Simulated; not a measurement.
Take the following structure.

```xyz
28
Lattice="5.1149 0.0000 0.0000 -2.5574 4.4296 0.0000 0.0000 0.0000 32.7608" Properties=species:S:1:pos:R:3 pbc="T T T"
Ti   -0.8469    1.4668    7.5000
Ti    1.7106    2.9628    7.5000
Ti    1.6937    0.0000    7.5000
Ti    0.8469    1.4668    9.7771
Ti    3.4043    2.9628    9.7771
Ti    0.8637    4.4296    9.7771
O     0.0000    0.0000   11.0132
Ti   -0.8469    1.4668   12.2492
Ti    1.7106    2.9628   12.2492
Ti    1.6937    0.0000   12.2492
Ti    0.8469    1.4668   14.5263
Ti    3.4043    2.9628   14.5263
Ti    0.8637    4.4296   14.5263
O     0.0000    0.0000   15.7624
Ti   -0.8469    1.4668   16.9984
Ti    1.7106    2.9628   16.9984
Ti    1.6937    0.0000   16.9984
Ti    0.8469    1.4668   19.2755
Ti    3.4043    2.9628   19.2755
Ti    0.8637    4.4296   19.2755
O     0.0000    0.0000   20.5116
Ti   -0.8469    1.4668   21.7476
Ti    1.7106    2.9628   21.7476
Ti    1.6937    0.0000   21.7476
Ti    0.8469    1.4668   24.0247
Ti    3.4043    2.9628   24.0247
Ti    0.8637    4.4296   24.0247
O     0.0000    0.0000   25.2608
```

### What does this file describe?

Chemical formula Ti₆O. Counting shared atoms by their share gives 24 Ti, 4 O, or 28 atoms. Taking every contact within bonding distance, one finds Ti 9 to 13 (mean 12.1) and O 3 to 6 (mean 5.2).

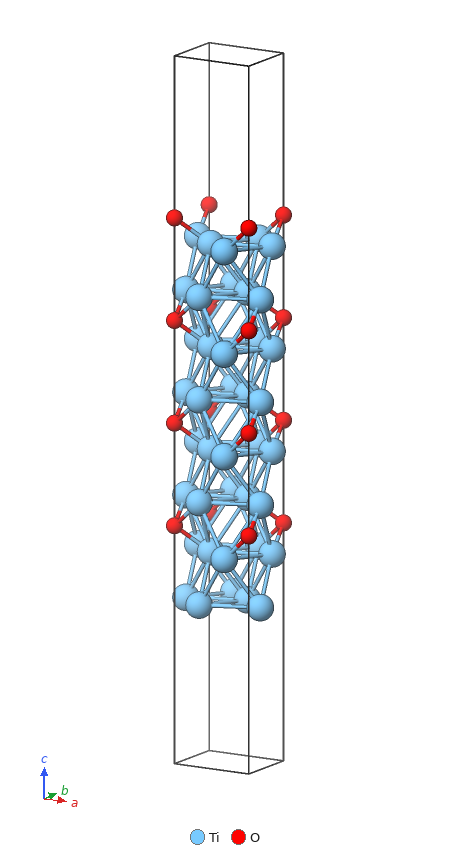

A ball-and-stick rendering, viewed slightly off an axis. The outline marks the simulation cell.

The structure comes from a structure based on an entry of the Crystallography Open Database, from which, or from its relaxed cell, a slab was cut. Earlier steps of the study may have refined or changed the cell and positions. The program was used for an electronic-structure calculation on it.

At this level of theory the cell isn't at rest (forces up to 2.9 eV/Å), so its distances can differ from those at equilibrium, the more so the softer the solid.

The PBE single point behind this (28 atoms in its input) took 56 s of wall time on 4 threads of Intel Xeon Platinum 8488C (Sapphire Rapids), with a peak memory of 3.3 GiB. Command: `dft run input.yaml --threads 4 --pin off --max-ram 10240MiB --backend cpu --events-out ev --progress --plain --runs-dir out`. The host was shared, and the program was a development build.
